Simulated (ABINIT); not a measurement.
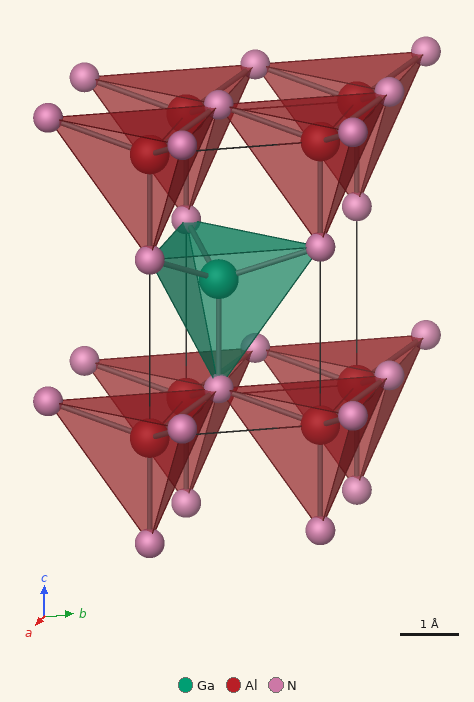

**Figure 1.** The structure as given in the input (polyhedral view of the cell of the calculation, seen slightly off an axis; polyhedra are completed across the faces of the cell).

**Run report: AlGaN$_{2}$, geometry relaxation (part 1 of 4)**

The run: geometry relaxation of AlGaN$_{2}$ (4 atoms in the cell). Method and program: Kohn-Sham DFT of a periodic cell, PBEsol, JTH PAW PBE v2.0, no spin polarisation (ABINIT 10.8.3).

The structure derives from a Materials Project entry.

The program's output:
```
.Version 10.8.3 of ABINIT
 Symmetries : space group P3 m 1 (#156); Bravais hP (primitive hexag.)
================================================================================
 Values of the parameters that define the memory need of the present run
     intxc =       0    ionmov =       2      iscf =      17    lmnmax =      18
     lnmax =       6     mgfft =      48  mpssoang =       3    mqgrid =    3245
     natom =       4  nloc_mem =       2    nspden =       1   nspinor =       1
    nsppol =       1      nsym =       6    n1xccc =       1    ntypat =       3
    occopt =       3   xclevel =       2
       mpw =        2382          nfft =       43200          nkpt =          35
 PAW method is used; the additional fine FFT grid is defined by:
   mgfftf=        72    nfftf =    145800
================================================================================
================================================================================

--------------------------------------------------------------------------------
------------- Echo of variables that govern the present computation ------------
--------------------------------------------------------------------------------
 -outvars: echo values of preprocessed input variables --------
            acell      5.9437227819E+00  5.9437227817E+00  9.6317332360E+00 Bohr
              amu      6.97230000E+01  2.69815390E+01  1.40067400E+01
          chkprim           0
      chksymtnons           0
          dilatmx      1.08000000E+00
             ecut      2.60000000E+01 Hartree
           ecutsm      5.00000000E-01 Hartree
           enunit           2
           ionmov           2
              ixc     -116133
         kptrlatt        8    0    0      0    8    0      0    0    4
          kptrlen      3.85269329E+01
            natom           4
            nband          17
            ngfft          30      30      48
          ngfftdg          45      45      72
             nkpt          35
            nstep         100
             nsym           6
            ntime          60
           ntypat           3
           occopt           3
          optcell           2
        pawecutdg      4.80000000E+01 Hartree
         pawxcdev           0
           prtden           0
        prtebands           0
           prteig           0
            prtwf           0
            rprim      1.0000000000E+00  0.0000000000E+00  0.0000000000E+00
                      -5.0000000000E-01  8.6602540380E-01  0.0000000000E+00
                       0.0000000000E+00  0.0000000000E+00  1.0000000000E+00
          spgroup         156
           tolsym      1.00000000E-06
           tolvrs      1.00000000E-09
           tsmear      1.83746611E-03 Hartree
            typat      1  2  3  3
           useylm           1
           xangst      1.5726413212E+00  9.0796488991E-01  2.5340441119E+00
                       1.5726414511E-10 -9.0796496512E-11  5.0931412405E+00
                       1.5726414511E-10 -9.0796496512E-11  3.2016565573E+00
                       1.5726413212E+00  9.0796488991E-01  5.6985127132E-01
            xcart      2.9718613913E+00  1.7158049739E+00  4.7886493625E+00
                       2.9718616368E-10 -1.7158051160E-10  9.6246420650E+00
                       2.9718616368E-10 -1.7158051160E-10  6.0502540424E+00
                       2.9718613913E+00  1.7158049739E+00  1.0768628353E+00
             xred      6.6666666670E-01  3.3333333330E-01  4.9717421000E-01
                       3.3333336091E-11 -3.3333336091E-11  9.9926377000E-01
                       3.3333336091E-11 -3.3333336091E-11  6.2815839000E-01
                       6.6666666670E-01  3.3333333330E-01  1.1180364000E-01
            znucl       31.00000   13.00000    7.00000

================================================================================

 chkinp: Checking input parameters for consistency.

================================================================================
== DATASET  1 ==================================================================

--- !DatasetInfo
iteration_state: {dtset: 1, }
dimensions: {natom: 4, nkpt: 35, mband: 17, nsppol: 1, nspinor: 1, nspden: 1, mpw: 2382, }
cutoff_energies: {ecut:  26.0, pawecutdg:  48.0, }
electrons: {nelect:   2.60000000E+01, charge:   0.00000000E+00, occopt:   3.00000000E+00, tsmear:   1.83746611E-03, }
meta: {optdriver: 0, ionmov: 2, optcell: 2, iscf: 17, paral_kgb: 0, }
...

 Real(R)+Recip(G) space primitive vectors, cartesian coordinates (Bohr,Bohr^-1):
 R(1)=  5.9437228  0.0000000  0.0000000  G(1)=  0.1682447  0.0971361  0.0000000
 R(2)= -2.9718614  5.1474149  0.0000000  G(2)=  0.0000000  0.1942723  0.0000000
 R(3)=  0.0000000  0.0000000  9.6317332  G(3)=  0.0000000  0.0000000  0.1038235
 Unit cell volume ucvol=  2.9468102E+02 bohr^3
 Angles (23,13,12)=  9.00000000E+01  9.00000000E+01  1.20000000E+02 degrees

 Coarse grid specifications (used for wave-functions):

 getcut: wavevector=  0.0000  0.0000  0.0000  ngfft=  30  30  48
         ecut(hartree)=     30.326   => boxcut(ratio)=   2.01030

 Fine grid specifications (used for densities):

 getcut: wavevector=  0.0000  0.0000  0.0000  ngfft=  45  45  72
         ecut(hartree)=     55.987   => boxcut(ratio)=   2.19778

--- Pseudopotential description ------------------------------------------------
- pspini: atom type   1  psp file is ./Ga.GGA_PBE-JTH.xml
 Pseudopotential format is: paw10
 basis_size (lnmax)=  6 (lmn_size= 18), orbitals=   0   0   1   1   2   2
 Spheres core radius: rc_sph= 2.10359248
 Shapefunction is BESSEL type: shapef(r,l)=aa(1,l)*jl(q(1,l)*r)+aa(2,l)*jl(q(2,l)*r)
 Radius for shape functions =  1.80829011
 Compensation charge density is not taken into account in XC energy/potential

- pspini: atom type   2  psp file is ./Al.GGA_PBE-JTH.xml
 Pseudopotential format is: paw10
 basis_size (lnmax)=  4 (lmn_size=  8), orbitals=   0   0   1   1
 Spheres core radius: rc_sph= 1.90363307
 Shapefunction is SIN type: shapef(r)=[sin(pi*r/rshp)/(pi*r/rshp)]**2
 Radius for shape functions =  1.60786206
 Compensation charge density is not taken into account in XC energy/potential

- pspini: atom type   3  psp file is ./N.GGA_PBE-JTH.xml
 Pseudopotential format is: paw10
 basis_size (lnmax)=  4 (lmn_size=  8), orbitals=   0   0   1   1
 Spheres core radius: rc_sph= 1.20497474
 Shapefunction is SIN type: shapef(r)=[sin(pi*r/rshp)/(pi*r/rshp)]**2
 Radius for shape functions =  1.00243812
 Compensation charge density is not taken into account in XC energy/potential

   6.79965045E+02                                ecore*ucvol(ha*bohr**3)
--------------------------------------------------------------------------------

================================================================================

=== [ionmov= 2] Broyden-Fletcher-Goldfarb-Shanno method (forces)
================================================================================

--- Iteration: ( 1/60) Internal Cycle: (1/1)
--------------------------------------------------------------------------------

---SELF-CONSISTENT-FIELD CONVERGENCE--------------------------------------------

--- !BeginCycle
iteration_state: {dtset: 1, itime: 1, icycle: 1, }
solver: {iscf: 17, nstep: 100, nline: 4, wfoptalg: 10, }
tolerances: {tolvrs: 1.00E-09, }
...

     iter   Etot(hartree)      deltaE(h)  residm     nres2
 ETOT  1  -101.12522043412    -1.011E+02 6.691E-01 7.093E+01
 ETOT  2  -101.30575267800    -1.805E-01 3.124E-02 1.684E+01
 ETOT  3  -101.29329319597     1.246E-02 4.734E-03 1.502E+00
 ETOT  4  -101.29288521678     4.080E-04 1.517E-03 2.621E-02
 ETOT  5  -101.29296040065    -7.518E-05 4.511E-04 9.503E-03
 ETOT  6  -101.29298220267    -2.180E-05 2.072E-04 1.566E-03
 ETOT  7  -101.29299306077    -1.086E-05 6.707E-05 1.256E-03
 ETOT  8  -101.29299165785     1.403E-06 4.367E-05 1.147E-04
 ETOT  9  -101.29299168077    -2.292E-08 1.444E-05 3.497E-05
 ETOT 10  -101.29299160927     7.150E-08 1.017E-05 2.514E-06
 ETOT 11  -101.29299161246    -3.190E-09 8.931E-06 6.580E-07
 ETOT 12  -101.29299161375    -1.291E-09 4.235E-06 2.826E-07
 ETOT 13  -101.29299161313     6.226E-10 5.492E-06 3.872E-08
 ETOT 14  -101.29299161311     2.228E-11 2.617E-06 6.503E-09
 ETOT 15  -101.29299161309     2.021E-11 3.347E-06 4.081E-09
 ETOT 16  -101.29299161309    -8.953E-13 1.604E-06 1.078E-10

 At SCF step   16       nres2   =  1.08E-10 < tolvrs=  1.00E-09 =>converged.

 Cartesian components of stress tensor (hartree/bohr^3)
  sigma(1 1)= -3.78598508E-05  sigma(3 2)=  0.00000000E+00
  sigma(2 2)= -3.78598506E-05  sigma(3 1)=  0.00000000E+00
  sigma(3 3)= -3.95439422E-05  sigma(2 1)= -1.51387301E-13

--- !ResultsGS
iteration_state: {dtset: 1, itime: 1, icycle: 1, }
comment   : Summary of ground state results
lattice_vectors:
- [  5.9437228,   0.0000000,   0.0000000, ]
- [ -2.9718614,   5.1474149,   0.0000000, ]
- [  0.0000000,   0.0000000,   9.6317332, ]
lattice_lengths: [   5.94372,    5.94372,    9.63173, ]
lattice_angles: [ 90.000,  90.000, 120.000, ] # degrees, (23, 13, 12)
lattice_volume:   2.9468102E+02
convergence: {deltae: -8.953E-13, res2:  1.078E-10, residm:  1.604E-06, diffor: null, }
etotal    :  -1.01292992E+02
entropy   :   0.00000000E+00
fermie    :   2.90958935E-01
cartesian_stress_tensor: # hartree/bohr^3
- [ -3.78598508E-05,  -1.51387301E-13,   0.00000000E+00, ]
- [ -1.51387301E-13,  -3.78598506E-05,   0.00000000E+00, ]
- [  0.00000000E+00,   0.00000000E+00,  -3.95439422E-05, ]
pressure_GPa:   1.1304E+00
xred      :
- [  6.6667E-01,   3.3333E-01,   4.9717E-01, Ga]
- [  3.3333E-11,  -3.3333E-11,   9.9926E-01, Al]
- [  3.3333E-11,  -3.3333E-11,   6.2816E-01,  N]
- [  6.6667E-01,   3.3333E-01,   1.1180E-01,  N]
cartesian_forces: # hartree/bohr
- [ -1.17219793E-27,   1.47123650E-28,  -2.99507683E-04, ]
- [  3.45430307E-28,   2.94247299E-29,   1.01919606E-03, ]
- [  7.30500156E-28,  -6.37535815E-28,  -2.85967207E-03, ]
- [  9.62674625E-29,   4.60987435E-28,   2.13998369E-03, ]
force_length_stats: {min:   2.99507683E-04, max:   2.85967207E-03, mean:   1.57958987E-03, }
...

 Integrated electronic density in atomic spheres:
 ------------------------------------------------
 Atom  Sphere_radius  Integrated_density
    1        2.10359         11.20605331
    2        1.90363          0.88540650
    3        1.20497          2.58656561
    4        1.20497          2.58674227

---OUTPUT-----------------------------------------------------------------------

 Cartesian coordinates (xcart) [bohr]
  2.97186139128052E+00  1.71580497386075E+00  4.78864936253904E+00
  2.97186163680958E-10 -1.71580511599867E-10  9.62464206503966E+00
  2.97186163680958E-10 -1.71580511599867E-10  6.05025404243525E+00
  2.97186139128052E+00  1.71580497386075E+00  1.07686283529378E+00
 Reduced coordinates (xred)
  6.66666666700000E-01  3.33333333300000E-01  4.97174210000000E-01
  3.33333360913457E-11 -3.33333360913457E-11  9.99263770000000E-01
  3.33333360913457E-11 -3.33333360913457E-11  6.28158390000000E-01
  6.66666666700000E-01  3.33333333300000E-01  1.11803640000000E-01
 Cartesian forces (fcart) [Ha/bohr]; max,rms= 2.85967E-03 1.07571E-03 (free atoms)
 -1.17219792553730E-27  1.47123649558228E-28 -2.99507682669477E-04
  3.45430306559301E-28  2.94247299003803E-29  1.01919605590006E-03
  7.30500156494260E-28 -6.37535814667831E-28 -2.85967206630681E-03
  9.62674624837397E-29  4.60987435209223E-28  2.13998369307623E-03
 Gradient of E wrt nuclear positions in reduced coordinates (gred)
  6.96721951491198E-27 -4.24091622646816E-27  2.88477810160494E-03
 -2.05314198265522E-27  8.75109697525176E-28 -9.81662452561272E-03
 -4.34189042233645E-27  5.45260657688764E-27  2.75435984851081E-02
 -5.72187109920307E-28 -2.08680004794465E-27 -2.06117520611003E-02
 Scale of Primitive Cell (acell) [bohr]
  5.94372278190000E+00  5.94372278170000E+00  9.63173323600000E+00
 Real space primitive translations (rprimd) [bohr]
  5.94372278190000E+00  0.00000000000000E+00  0.00000000000000E+00
 -2.97186139085000E+00  5.14741492209700E+00  0.00000000000000E+00
  0.00000000000000E+00  0.00000000000000E+00  9.63173323600000E+00
 Unitary Cell Volume (ucvol) [Bohr^3]=  2.94681022709162E+02
 Angles (23,13,12)= [degrees]
  9.00000000000000E+01  9.00000000000000E+01  1.19999999999554E+02
 Lengths [Bohr]
  5.94372278190000E+00  5.94372278178010E+00  9.63173323600000E+00
 Stress tensor in cartesian coordinates (strten) [Ha/bohr^3]
 -3.78598508381260E-05 -1.51387301225793E-13  0.00000000000000E+00
 -1.51387301225793E-13 -3.78598505937494E-05  0.00000000000000E+00
  0.00000000000000E+00  0.00000000000000E+00 -3.95439422126720E-05
 Total energy (etotal) [Ha]= -1.01292991613089E+02

--- Iteration: ( 2/60) Internal Cycle: (1/1)
--------------------------------------------------------------------------------

---SELF-CONSISTENT-FIELD CONVERGENCE--------------------------------------------

--- !BeginCycle
iteration_state: {dtset: 1, itime: 2, icycle: 1, }
solver: {iscf: 17, nstep: 100, nline: 4, wfoptalg: 10, }
tolerances: {tolvrs: 1.00E-09, }
...

     iter   Etot(hartree)      deltaE(h)  residm     nres2
 ETOT  1  -101.29331659242    -1.013E+02 1.934E-05 9.750E-02
 ETOT  2  -101.29307891980     2.377E-04 2.962E-06 1.459E-02
 ETOT  3  -101.29304272899     3.619E-05 2.607E-06 2.081E-03
 ETOT  4  -101.29303235010     1.038E-05 9.382E-06 4.366E-04
 ETOT  5  -101.29303089654     1.454E-06 1.462E-06 1.050E-04
 ETOT  6  -101.29303067561     2.209E-07 8.720E-07 2.613E-05
 ETOT  7  -101.29303065468     2.092E-08 2.404E-07 8.492E-06
 ETOT  8  -101.29303062229     3.240E-08 4.473E-07 1.496E-06
 ETOT  9  -101.29303061288     9.410E-09 1.329E-07 6.339E-07
 ETOT 10  -101.29303061543    -2.553E-09 2.391E-07 2.787E-07
 ETOT 11  -101.29303061519     2.398E-10 7.663E-08 8.384E-08
 ETOT 12  -101.29303061508     1.113E-10 1.451E-07 7.580E-09
 ETOT 13  -101.29303061507     1.512E-11 4.510E-08 1.379E-09
 ETOT 14  -101.29303061506     2.132E-12 8.766E-08 1.344E-10

 At SCF step   14       nres2   =  1.34E-10 < tolvrs=  1.00E-09 =>converged.

 Cartesian components of stress tensor (hartree/bohr^3)
  sigma(1 1)= -1.53692362E-05  sigma(3 2)=  0.00000000E+00
  sigma(2 2)= -1.53692359E-05  sigma(3 1)=  0.00000000E+00
  sigma(3 3)= -1.47471058E-05  sigma(2 1)= -1.50774332E-13

--- !ResultsGS
iteration_state: {dtset: 1, itime: 2, icycle: 1, }
comment   : Summary of ground state results
lattice_vectors:
- [  5.9504736,   0.0000000,   0.0000000, ]
- [ -2.9752368,   5.1532613,   0.0000000, ]
- [  0.0000000,   0.0000000,   9.6431595, ]
lattice_lengths: [   5.95047,    5.95047,    9.64316, ]
lattice_angles: [ 90.000,  90.000, 120.000, ] # degrees, (23, 13, 12)
lattice_volume:   2.9570118E+02
convergence: {deltae:  2.132E-12, res2:  1.344E-10, residm:  8.766E-08, diffor: null, }
etotal    :  -1.01293031E+02
entropy   :   0.00000000E+00
fermie    :   2.89375434E-01
cartesian_stress_tensor: # hartree/bohr^3
- [ -1.53692362E-05,  -1.50774332E-13,   0.00000000E+00, ]
- [ -1.50774332E-13,  -1.53692359E-05,   0.00000000E+00, ]
- [  0.00000000E+00,   0.00000000E+00,  -1.47471058E-05, ]
pressure_GPa:   4.4608E-01
xred      :
- [  6.6667E-01,   3.3333E-01,   4.9714E-01, Ga]
- [  3.3333E-11,  -3.3333E-11,   9.9937E-01, Al]
- [  3.3333E-11,  -3.3333E-11,   6.2786E-01,  N]
- [  6.6667E-01,   3.3333E-01,   1.1203E-01,  N]
cartesian_forces: # hartree/bohr
- [ -1.35752818E-28,   4.44135915E-28,  -1.46059892E-04, ]
- [ -1.35752818E-28,   4.44135915E-28,   5.77475016E-04, ]
- [  4.52509395E-29,   1.30628210E-28,  -2.05868215E-03, ]
- [  2.26254697E-28,  -1.01890004E-27,   1.62726702E-03, ]
force_length_stats: {min:   1.46059892E-04, max:   2.05868215E-03, mean:   1.10237102E-03, }
...

 Integrated electronic density in atomic spheres:
 ------------------------------------------------
 Atom  Sphere_radius  Integrated_density
    1        2.10359         11.20588066
    2        1.90363          0.88355798
    3        1.20497          2.57149588
    4        1.20497          2.58523515

---OUTPUT-----------------------------------------------------------------------
```

Timing: a run of the PBEsol cell relaxation behind this (4 atoms in its input) took 3.7 min of wall time on one thread of Intel Xeon 6975P-C (Granite Rapids). The command was `abinit run.abi > log 2>&1`. The host was shared, so the time is rough.
